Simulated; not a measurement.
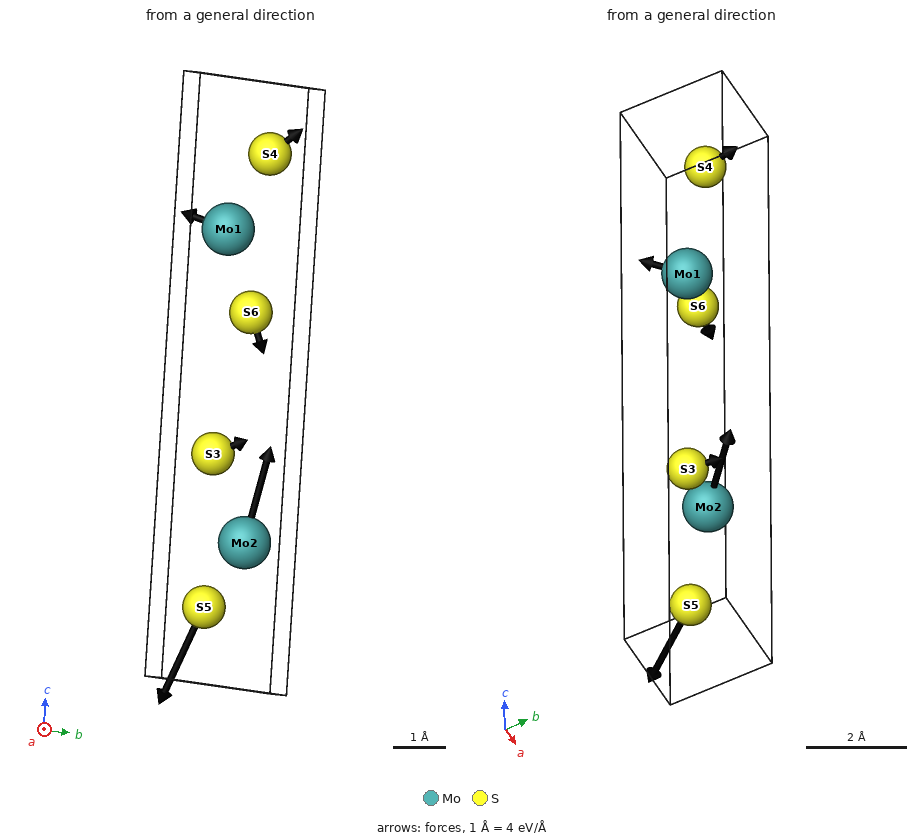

The crystal in a spheres-only representation, seen from two general directions. The lines enclose the cell (the run's own, in a reduced setting); boundary atoms appear with their images. The arrows are the computed forces on the atoms.

System: MoS2. Setup: DFT PBE+D3(BJ), scalar-relativistic, plane waves, PAW; cutoff 420 eV, k-points about 0.20 Å⁻¹ apart, Gaussian smearing of 0.05 eV, no spin polarisation.

**Could this be the end point of a relaxation?**

No. The atoms still feel forces of up to about 7.1 eV/Å, far above a usual threshold of 0.01 to 0.03 eV/Å.

**Name the atom under the greatest force.**

S5, about 7.1 eV/Å.

Origin of the cell: a structure as deposited in the Crystallography Open Database. The cell was then strained or its atoms displaced on purpose. It was run through an electronic-structure code as a DFT input.

Time and hardware: a run of the PBE+D3(BJ) single point behind this (6 atoms in its input) took 26 s of wall time on 2 threads of Intel Xeon Platinum 8259CL (Skylake/Cascade Lake), with a peak memory of 0.89 GiB. The host was shared with other jobs. The program was a development build.
